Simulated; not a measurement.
## Electronic structure of Cu₂O in real space

```
Cu O
1.0
     4.29824    0.00000    0.00000
     0.00000    4.29824    0.00000
     0.00000    0.00000    4.16929
Cu O
4 2
Direct
  0.25000 0.25000 0.25000
  0.25000 0.75000 0.75000
  0.75000 0.75000 0.25000
  0.75000 0.25000 0.75000
  0.00000 0.00000 0.00000
  0.50000 0.50000 0.50000
```

Space group P4₂/nnm; changed on purpose from its base cell (strain along c alone, the other axes held, atoms relaxed: -3.0 %); computed pressure about 4 GPa in this cell; computed without spin polarisation.

Method: DFT PBE, scalar-relativistic, plane waves, PAW.

Core electrons are frozen (PAW), and the valence fields are smoothed inside the atomic spheres.

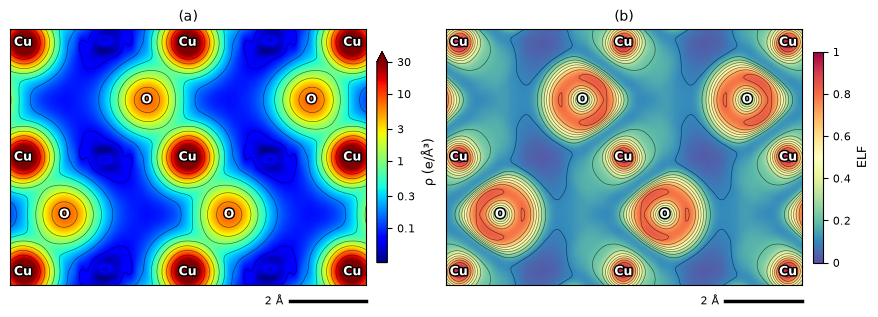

Figure 1. (a) valence pseudo-density; (b) electron localisation function on the (101) plane of the conventional cell.

Describe what can be read from this map.

Answer. The plane passes through Cu and O nuclei. Cu–O (1.84 Å): ρ at the midpoint is about 0.83 e/Å³; the ELF peaks at about 0.85 in the valence shell of O, 0.6 Å from its nucleus, and is about 0.25 at the midpoint; no localised pair shows between them. Between the atoms the lowest density in this plane is 0.03 e/Å³. The features right at Cu lie inside the PAW spheres, where the map follows smoothed inner orbitals and isn't to be read closely.

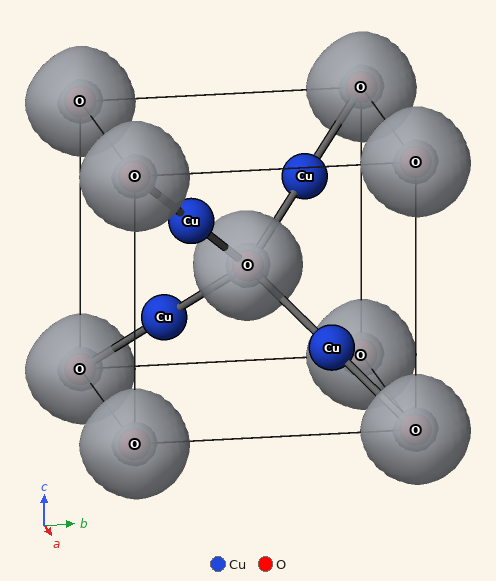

Figure 2. Isosurface of the electron localisation function at 0.65 (grey), seen slightly off an axis. Core shells and regions of very low density are left out. Sticks mark near contacts.

What do the ELF domains correspond to?

Answer. The ELF exceeds this value in two regions wrapped around O (the valence shell of each), counted in one cell of 6 atoms. Any copies at cell faces, edges or corners count once.

Metal or insulator at this level of theory?

Answer. It is gapped, with a Kohn–Sham gap of 0.49 eV at the computed k-points, an upper bound to the gap of this method.

Cost: a run of the PBE single point behind this (6 atoms in its input) needed 20 s of wall time on one thread of Intel Xeon Platinum 8259CL (Skylake/Cascade Lake), with a peak memory of 0.52 GiB. Command: `dft run input.yaml --threads 1 --pin off --max-ram 2560MiB --backend cpu --events-out ev --progress --plain --runs-dir out`. The host was shared with other jobs. The program was a development build.
